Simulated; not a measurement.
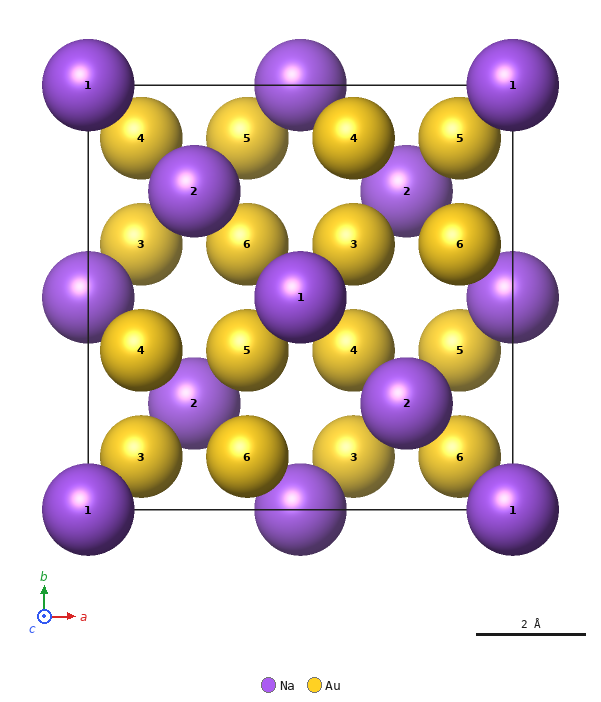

**Figure 1.** The input geometry (spheres-only view of the cell 4 times as large as that of the calculation, set on its symmetry axes, along the c axis; atoms are numbered from 1 in the order of the input).

Run report: NaAu2, geometry relaxation (part 1 of 2)

System: NaAu2 (Fd-3m, 6 atoms in the cell).
Method: DFT r2SCAN, scalar-relativistic, plane waves, PAW, no spin polarisation.

The structure derives from an entry of the Crystallography Open Database. Figures and captions count atoms from 1; the log counts them from 0 in places.

### Output
```
Engine: dft, x86_64-unknown-linux-gnu
Pseudopotentials: kind: paw
Pseudopotential: Na, paw, valence charge 9, recommended cutoff 500 eV (meta_gga), Na.paw
Pseudopotential: Au, paw, valence charge 19, recommended cutoff 500 eV (meta_gga), Au.paw
Functional definition: r2SCAN
  parameter k0 = 0.174
  parameter k1 = 0.065
  parameter a1 = 4.9479
  exchange = r2scan_x(k0 = k0, k1 = k1, a1 = a1)
  correlation = r2scan_c
Crystal: 6 atoms, lattice volume = 118.182 Å³
Basis set: ecut = 500 eV, 2975 PW (Γ), exchange–correlation on 180×180×180 points (64 copies of the dense FFT grid, shifted against one another)
Bands: 57, of which v1, the nominal top of the filled ones, is band 47 counted from 1 (46 counted from 0)
Symmetry: 48 space group operations
Space group: Fd-3m (ITA 227), of the structure as read, at distance tolerance 4.9e-5 Å
k-points: 29 of 512
Non-local potential: Na, projectors of the file, l = 0: 3, l = 1: 2, l = 2: 1
Non-local potential: Au, projectors of the file, l = 0: 3, l = 1: 2, l = 2: 2, l = 3: 1
PAW form: soft (Blöchl's): semilocal exchange-correlation on the pseudo side does not see the compensation charge
PAW frozen core: Na, regenerated for the run's functional (the file was generated under x = pbe(κ = 0.804, μ = 0.2195149727645171), c = pbe(β = 0.06672455060314922))
PAW frozen core: Au, regenerated for the run's functional (the file was generated under x = pbe(κ = 0.804, μ = 0.2195149727645171), c = pbe(β = 0.06672455060314922))
PAW one-centre angular grid: Na, 302 points (default); XC on 339 of its mesh's 2595 points in the sphere
PAW one-centre angular grid: Au, 590 points (default); XC on 160 Gauss nodes
Initial density: superposition of atomic densities (neutral atoms: chi_scale 0, normalization atom), corrected by the library's trained network
Initial wavefunctions: pseudopotential atomic-orbital guess
Functional: x = r2scan, c = r2scan; τ floored in thin density (d = 2e-4 eV/Å³)
SCF iter   1: F=—  HF=-55633.592903 eV  |F-HF|=—  |Δ(HF+E_count)|=         —  Δρ=1.20e-2  dr2=1.86e-1  dr2_τ=3.92e-2  ethr=1.77e-3  ⟨swp⟩=6.2  Hψ=5873  notcnv=0  defer=38
preconditioner: auto → LDOS  [metal: Δε(μ)=0.011 eV  Ē_g=14.391 eV  σ=0.100 eV  W_gap=0.06  n_scr=26 (ndim 8)  ℏωp=26.0 eV  f_vac=0.032  D(μ)=1.70/eV (n_scr^D=8)  β→1.0]
SCF iter   2: F=—  HF=-55633.627455 eV  |F-HF|=—  |Δ(HF+E_count)|=   3.46e-2  Δρ=1.26e-2  dr2=1.64e-1  dr2_τ=2.40e-2  ethr=1.98e-4  ⟨swp⟩=2.0  Hψ=3300  notcnv=0  defer=123
SCF iter   3: F=—  HF=-55633.577986 eV  |F-HF|=—  |Δ(HF+E_count)|=   4.95e-2  Δρ=9.24e-4  dr2=2.02e-3  dr2_τ=1.04e-4  ethr=1.75e-4  ⟨swp⟩=3.0  Hψ=2952  notcnv=0  defer=123
SCF iter   4: F=—  HF=-55633.578034 eV  |F-HF|=—  |Δ(HF+E_count)|=   4.76e-5  Δρ=4.21e-4  dr2=1.12e-4  dr2_τ=6.41e-6  ethr=2.15e-6  ⟨swp⟩=2.0  Hψ=2568  notcnv=0  defer=123
SCF iter   5: F=—  HF=-55633.578029 eV  |F-HF|=—  |Δ(HF+E_count)|=   4.58e-6  Δρ=9.95e-5  dr2=5.65e-6  dr2_τ=8.99e-7  ethr=1.19e-7  ⟨swp⟩=2.1  Hψ=2446  notcnv=0  defer=123
SCF iter   6: F=—  HF=-55633.578155 eV  |F-HF|=—  |Δ(HF+E_count)|=   1.25e-4  Δρ=1.49e-5  dr2=4.16e-7  dr2_τ=1.39e-8  ethr=6.01e-9  ⟨swp⟩=2.0  Hψ=2395  notcnv=0  defer=123
SCF iter   7: F=-55633.578155 eV  HF=-55633.578155 eV  |F-HF|=6.03e-9  |Δ(HF+E_count)|=   1.57e-7  Δρ=2.75e-6  dr2=5.90e-9  dr2_τ=6.07e-10  ethr=1.06e-10  ⟨swp⟩=14.4  Hψ=12297  notcnv=0
SCF 1 converged in 7 iterations: F = -55633.578155 eV  dr2 = 5.90e-9
  greatest PAW one-centre occupation: 1.003 electrons in one spin orbital (limit 2), on the Au atom at site 5 (counted from 0), in its partial waves of l = 0
relax step   1: F+E_penalty+E_count = -55633.57815503 eV  Δ(F+E_penalty+E_count) = +0.000e0 eV  max|allowed force component| = 1.349e-17 eV/Å  Δτ_max = 0.0000 Å  P = +2.071 GPa  Ω = 118.182 Å³  (7 SCF iters, dr2 threshold 1.00e-7 eV, accepted)
Crystal: 6 atoms, lattice volume = 122.724 Å³
Basis set: ecut = 500 eV, 3119 PW (Γ), exchange–correlation on 180×180×180 points (64 copies of the dense FFT grid, shifted against one another)
Initial density: handed on by an earlier stage of this run
Initial wavefunctions: those handed on with the density
iter 1 solved again at ethr=5.95e-5 eV; its pass at ethr=3.10e-3 eV (dr2=5.59e-2 eV) is discarded
SCF iter   1: F=—  HF=-55633.372956 eV  |F-HF|=—  |Δ(HF+E_count)|=         —  Δρ=5.49e-3  dr2=5.83e-2  dr2_τ=1.66e-1  ethr=5.95e-5  ⟨swp⟩=1.9  Hψ=6721  notcnv=0
preconditioner: auto → LDOS  [metal: Δε(μ)=0.013 eV  Ē_g=13.990 eV  σ=0.100 eV  W_gap=0.07  n_scr=26 (ndim 8)  ℏωp=25.5 eV  f_vac=0.050  D(μ)=1.57/eV (n_scr^D=8)  β→1.0]
SCF iter   2: F=—  HF=-55633.607947 eV  |F-HF|=—  |Δ(HF+E_count)|=   2.35e-1  Δρ=7.75e-3  dr2=7.29e-2  dr2_τ=9.08e-3  ethr=5.95e-5  ⟨swp⟩=2.1  Hψ=3172  notcnv=0
SCF iter   3: F=—  HF=-55633.589102 eV  |F-HF|=—  |Δ(HF+E_count)|=   1.88e-2  Δρ=2.35e-3  dr2=5.93e-3  dr2_τ=2.99e-4  ethr=5.95e-5  ⟨swp⟩=2.0  Hψ=2396  notcnv=0
SCF iter   4: F=—  HF=-55633.587794 eV  |F-HF|=—  |Δ(HF+E_count)|=   1.31e-3  Δρ=3.04e-4  dr2=1.04e-4  dr2_τ=8.96e-6  ethr=6.31e-6  ⟨swp⟩=2.9  Hψ=2712  notcnv=0
SCF iter   5: F=—  HF=-55633.587923 eV  |F-HF|=—  |Δ(HF+E_count)|=   1.29e-4  Δρ=4.09e-5  dr2=1.42e-6  dr2_τ=1.13e-7  ethr=1.11e-7  ⟨swp⟩=2.9  Hψ=2895  notcnv=0
SCF iter   6: F=-55633.587923 eV  HF=-55633.587923 eV  |F-HF|=2.37e-8  |Δ(HF+E_count)|=   4.04e-7  Δρ=9.07e-6  dr2=8.15e-8  dr2_τ=5.19e-9  ethr=6.38e-10  ⟨swp⟩=12.6  Hψ=13482  notcnv=0
SCF 2 converged in 6 iterations: F = -55633.587923 eV  dr2 = 8.15e-8
relax step   2: F+E_penalty+E_count = -55633.58792266 eV  Δ(F+E_penalty+E_count) = -9.768e-3 eV  max|allowed force component| = 2.698e-17 eV/Å  Δτ_max = 0.0000 Å  P = -1.156 GPa  Ω = 122.724 Å³  energy of the carried Pulay correction = -1.346e-3 eV  (6 SCF iters, dr2 threshold 6.00e-7 eV, accepted)
Crystal: 6 atoms, lattice volume = 121.058 Å³
iter 1 solved again at ethr=7.35e-6 eV; its pass at ethr=3.10e-3 eV (dr2=6.91e-3 eV) is discarded
SCF iter   1: F=—  HF=-55633.566814 eV  |F-HF|=—  |Δ(HF+E_count)|=         —  Δρ=1.85e-3  dr2=6.71e-3  dr2_τ=2.14e-2  ethr=7.35e-6  ⟨swp⟩=1.1  Hψ=6552  notcnv=0
preconditioner: auto → LDOS  [metal: Δε(μ)=0.022 eV  Ē_g=14.111 eV  σ=0.100 eV  W_gap=0.13  n_scr=26 (ndim 8)  ℏωp=25.7 eV  f_vac=0.047  D(μ)=1.78/eV (n_scr^D=14)  β→1.0]
SCF iter   2: F=—  HF=-55633.596368 eV  |F-HF|=—  |Δ(HF+E_count)|=   2.96e-2  Δρ=2.30e-3  dr2=6.12e-3  dr2_τ=8.25e-4  ethr=7.14e-6  ⟨swp⟩=2.0  Hψ=2940  notcnv=0
SCF iter   3: F=—  HF=-55633.594723 eV  |F-HF|=—  |Δ(HF+E_count)|=   1.65e-3  Δρ=4.50e-4  dr2=2.08e-4  dr2_τ=1.93e-5  ethr=6.51e-6  ⟨swp⟩=2.0  Hψ=2243  notcnv=0
SCF iter   4: F=—  HF=-55633.594831 eV  |F-HF|=—  |Δ(HF+E_count)|=   1.08e-4  Δρ=5.48e-5  dr2=4.33e-6  dr2_τ=3.59e-7  ethr=2.22e-7  ⟨swp⟩=2.1  Hψ=3009  notcnv=0
SCF iter   5: F=-55633.594831 eV  HF=-55633.594831 eV  |F-HF|=5.58e-8  |Δ(HF+E_count)|=   3.06e-7  Δρ=1.02e-5  dr2=8.20e-8  dr2_τ=6.70e-9  ethr=6.38e-10  ⟨swp⟩=10.9  Hψ=13266  notcnv=0
SCF 3 converged in 5 iterations: F = -55633.594831 eV  dr2 = 8.20e-8
relax step   3: F+E_penalty+E_count = -55633.59483051 eV  Δ(F+E_penalty+E_count) = -6.908e-3 eV  max|allowed force component| = 2.053e-17 eV/Å  Δτ_max = 0.0000 Å  P = -0.062 GPa  Ω = 121.058 Å³  energy of the carried Pulay correction = -8.584e-4 eV  (5 SCF iters, dr2 threshold 6.00e-7 eV, accepted)
Initial wavefunctions: pseudopotential atomic-orbital guess (no wavefunctions were taken with the density)
iter 1 solved again at ethr=9.70e-8 eV; its pass at ethr=3.10e-3 eV (dr2=9.12e-5 eV) is discarded
SCF iter   1: F=—  HF=-55633.567165 eV  |F-HF|=—  |Δ(HF+E_count)|=         —  Δρ=1.37e-3  dr2=4.23e-5  dr2_τ=3.22e-6  ethr=9.70e-8  ⟨swp⟩=3.0  Hψ=9768  notcnv=0
preconditioner: auto → LDOS  [metal: Δε(μ)=0.015 eV  Ē_g=14.103 eV  σ=0.100 eV  W_gap=0.09  n_scr=26 (ndim 8)  ℏωp=25.7 eV  f_vac=0.047  D(μ)=1.74/eV (n_scr^D=14)  β→1.0]
SCF iter   2: F=—  HF=-55633.595571 eV  |F-HF|=—  |Δ(HF+E_count)|=   2.84e-2  Δρ=6.41e-5  dr2=3.53e-6  dr2_τ=3.29e-7  ethr=4.50e-8  ⟨swp⟩=2.3  Hψ=2778  notcnv=0
SCF iter   3: F=—  HF=-55633.595712 eV  |F-HF|=—  |Δ(HF+E_count)|=   1.41e-4  Δρ=3.29e-5  dr2=8.34e-7  dr2_τ=1.25e-7  ethr=3.76e-9  ⟨swp⟩=2.0  Hψ=2546  notcnv=0
SCF iter   4: F=—  HF=-55633.595712 eV  |F-HF|=—  |Δ(HF+E_count)|=   3.18e-8  Δρ=5.86e-6  dr2=3.00e-8  dr2_τ=8.94e-9  ethr=8.87e-10  ⟨swp⟩=2.0  Hψ=2545  notcnv=0
SCF iter   5: F=—  HF=-55633.595712 eV  |F-HF|=—  |Δ(HF+E_count)|=   1.15e-8  Δρ=2.68e-6  dr2=5.35e-9  dr2_τ=8.82e-10  ethr=3.19e-11  ⟨swp⟩=2.0  Hψ=2546  notcnv=0
SCF iter   6: F=-55633.595712 eV  HF=-55633.595712 eV  |F-HF|=2.04e-10  |Δ(HF+E_count)|=   1.50e-9  Δρ=4.13e-7  dr2=1.88e-10  dr2_τ=1.34e-11  ethr=1.00e-12  ⟨swp⟩=5.6  Hψ=8837  notcnv=0
SCF 4 converged in 6 iterations: F = -55633.595712 eV  dr2 = 1.88e-10
relax step   4: F+E_penalty+E_count = -55633.59571227 eV  Δ(F+E_penalty+E_count) = -8.818e-4 eV  max|allowed force component| = 2.284e-17 eV/Å  Δτ_max = 0.0000 Å  P = -0.055 GPa  Ω = 121.058 Å³  stress off target by 5.49e-2 GPa  SCF on the basis re-selected at this cell (its energy is not comparable with the rows above)  (6 SCF iters)
```

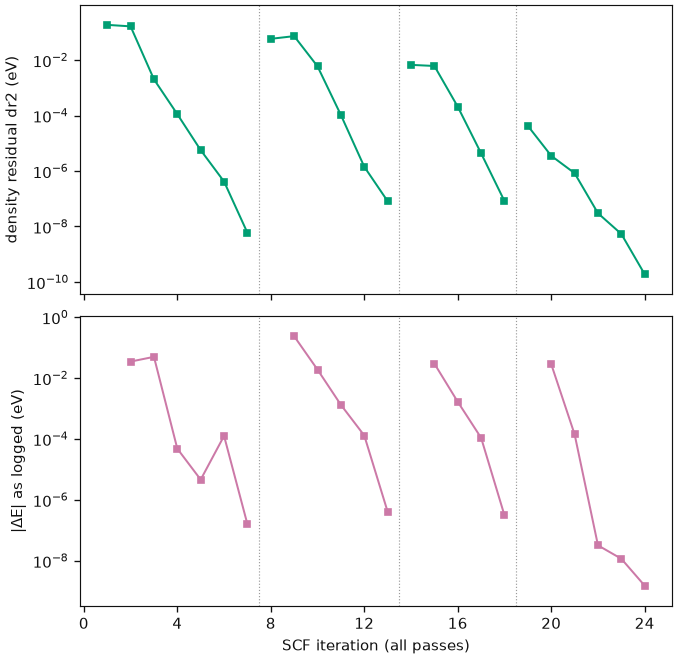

**Figure 2.** Convergence of the self-consistent field: density residual dr2 and size of the energy change against the SCF iteration. The dotted lines part the SCF passes of the relaxation: geometry steps, rejected trials and re-solves on a re-selected basis. The passes take 7, 6, 5 and 6 iterations.

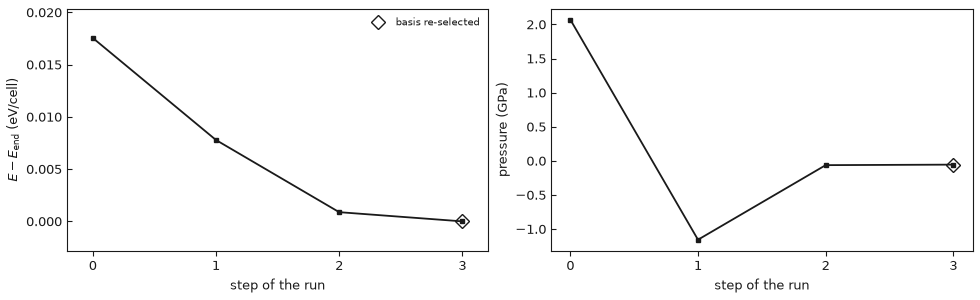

**Figure 3.** Progress of the relaxation, step by step (the first geometry is step 0 here and step 1 in the log).

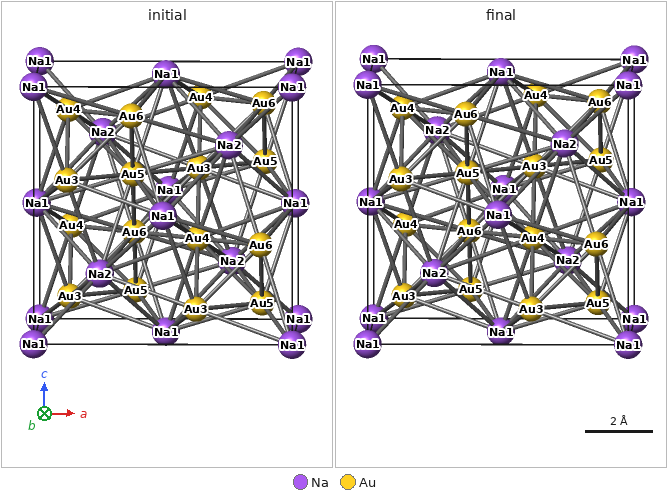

**Figure 4.** Before (left) and after (right) the relaxation, at one scale (ball-and-stick view of the cell 4 times as large as that of the calculation, set on its symmetry axes, seen at an oblique angle). The atoms keep their places relative to the cell (all moves are under 0.005 Å). Cell: a = b = c 7.790 → 7.853 Å (+0.8 %). Volume +2.4 %. Among the contacts that change: Na1–Na2 3.373 → 3.400 Å, Na1–Au3 3.230 → 3.256 Å, Au3–Au4 2.754 → 2.776 Å. The space group stays Fd-3m (No. 227). The energy falls by 16.7 meV per cell of the calculation in 2 geometry steps. All forces vanish by symmetry, so only the cell relaxes. The pressure goes from 2.07 to −0.05 GPa. A last SCF at the same geometry on a re-selected plane-wave basis shifts the energy by −0.9 meV per cell of the calculation. (Atoms are counted from 1 in the order of the input.)

```
basis re-selected at this cell: Δ(F+E_penalty+E_count) = -8.818e-4 eV, ΔP = +0.007 GPa vs the last step (what re-selecting the basis moved, of the pressure what is left beyond the Pulay correction that the steps carried, after the strain that the cell walked since its last selection, with what the two solves' SCF thresholds leave and, on support functions, any second-order correction that the steps lacked; it is no measure of the basis error at this ecutwfc). This SCF's stress stands 5.49e-2 GPa from its target on what of the cell is left free (relax.cell.stress_tol is 1.00e-1 GPa) and its largest allowed force component is 2.28e-17 eV/Å (relax.f_tol is 2.00e-2 eV/Å): within both
SCF converged after 6 iterations
Free energy (F): -55633.595712 eV
Harris-Foulkes:  -55633.595712 eV  (|F-HF|=2.04e-10)
Internal energy: -55633.586991 eV  (E = F + TS)
E sigma→0 (E₀):  -55633.591351 eV
Entropy (-TS):   -0.008722 eV (-1.454 meV/atom)
Fermi energy:    12.574104 eV
```

Timing: the r2SCAN cell relaxation behind this (6 atoms in its input) took 24 s of wall time on 2 threads of Intel Xeon Platinum 8559C (Emerald Rapids), with a peak memory of 0.99 GiB. Command: `dft run input.yaml --threads 2 --pin off --max-ram 5120MiB --backend cpu --events-out ev --progress --plain --runs-dir out`. The host was shared, and the program was a development build.
